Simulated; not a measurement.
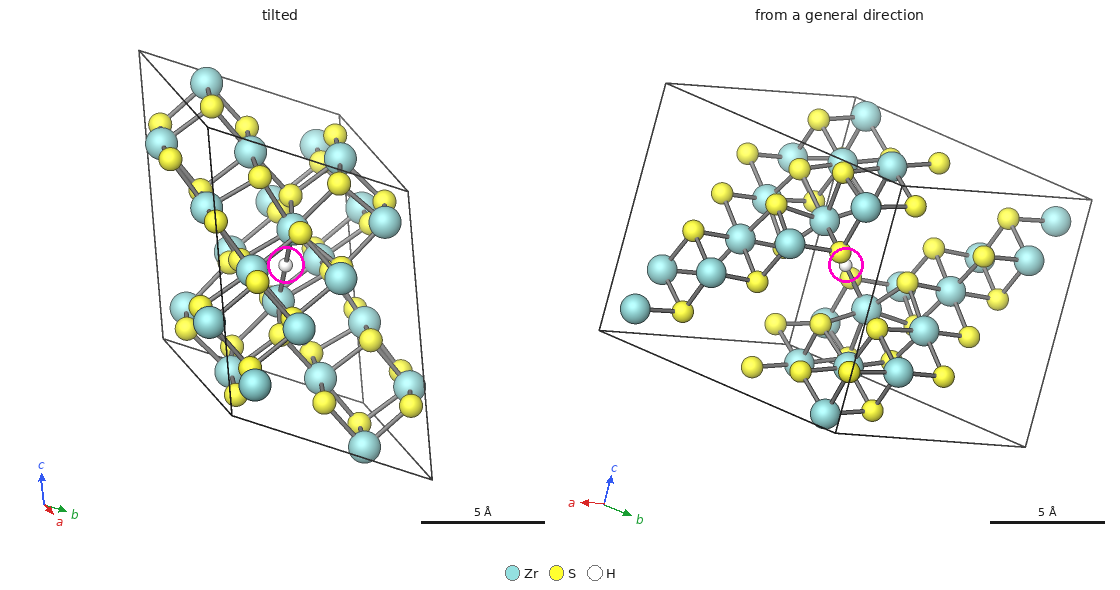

View slightly off an axis and from a general direction, drawn as a ball-and-stick model. The parallelepiped is the supercell. The host is ZrS2, in a cell of 48 sites, and the cell carries a charge of -1. A ring marks the defect's site.

> How does this supercell depart from the perfect host?

An interstitial hydrogen atom. It is bonded to two Zr in a linear arrangement at about 2.3 Å. Some metal-metal contacts may not be counted.

The atoms were relaxed in the host's cell with the program, DFT PBE, scalar-relativistic, plane waves, PAW.

Run time: the PBE relaxation behind this (49 atoms in its input) took 5.3 min on 4 threads of Intel Xeon Platinum 8375C (Ice Lake), with a peak memory of 4.8 GiB. The machine was shared with other jobs. The program was a development build.
